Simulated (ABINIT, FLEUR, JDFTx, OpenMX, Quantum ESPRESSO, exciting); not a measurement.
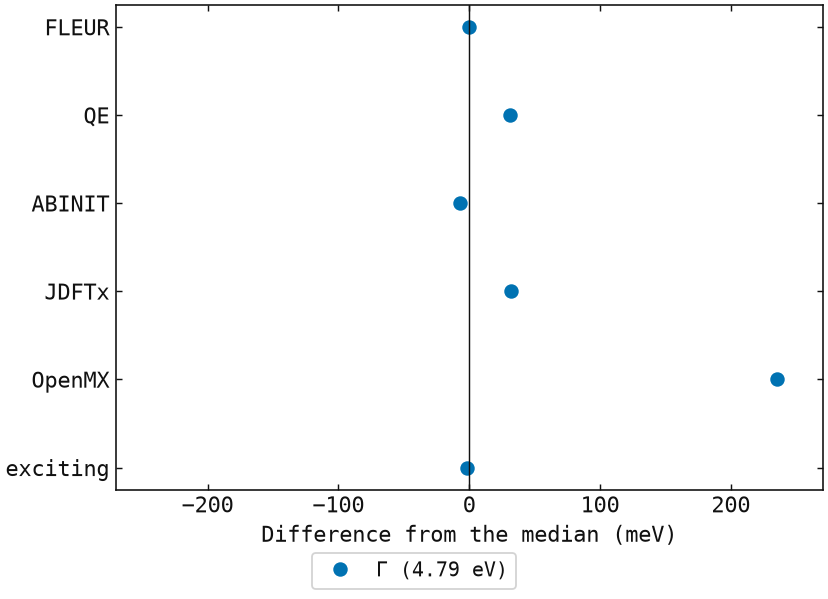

Lowest conduction level at Γ, counted from the valence-band top at Γ, for rocksalt MgO, space group Fm-3m, 2 atoms in the primitive cell; cubic a = 4.194 Å. Six programs ran LDA (no spin polarisation, no spin-orbit coupling) on the same cell and 11×11×11 k mesh. The plot shows each result less the median of the plane-wave and all-electron runs, which the legend gives.

Question: What spread should one expect between these programs?

Answer: The plane-wave and all-electron programs (FLEUR, exciting, ABINIT, Quantum ESPRESSO and JDFTx) agree within 39 meV at this point. OpenMX departs by +235 meV (at Γ).

```csv
program,kind,valence electrons,Γ (eV)
exciting,all-electron,–,4.784
OpenMX,local basis,14,5.021
JDFTx,plane waves,16,4.818
ABINIT,plane waves,16,4.779
Quantum ESPRESSO,plane waves,16,4.817
FLEUR,all-electron,–,4.786
```

Settings. all-electron LAPW+lo, shipped species files, valence relativity iora*, Fermi-Dirac smearing of 0.05 eV (exciting sodium). OpenMX 2013 LDA set, Mg7.0-s3p2d1, O6.0-s2p2d1, grid cutoff 500 Ry, Fermi-Dirac smearing of 0.05 eV (OpenMX 3.8.5). PseudoDojo-SR-LDA-0.4.1-standard, 1143 eV cutoff, Fermi-Dirac smearing of 0.05 eV (JDFTx). JTH PAW LDA v2.0, 626 eV cutoff, Fermi-Dirac smearing of 0.05 eV (ABINIT). PseudoDojo 0.4.1 SR LDA standard, 1143 eV cutoff, Fermi-Dirac smearing of 0.05 eV (Quantum ESPRESSO 7.5). all-electron, Fermi-Dirac smearing of 0.05 eV (FLEUR).

LDA, GGA and most meta-GGA functionals understate gaps. The cell is a database's computed one. OpenMX: the basis of atomic orbitals isn't converged, which shifts gaps and empty levels.

Wall times with 2 atoms in the input: LDA band structure in Quantum ESPRESSO, 30 s, on one thread. The hosts were shared with other jobs, which can slow a run.
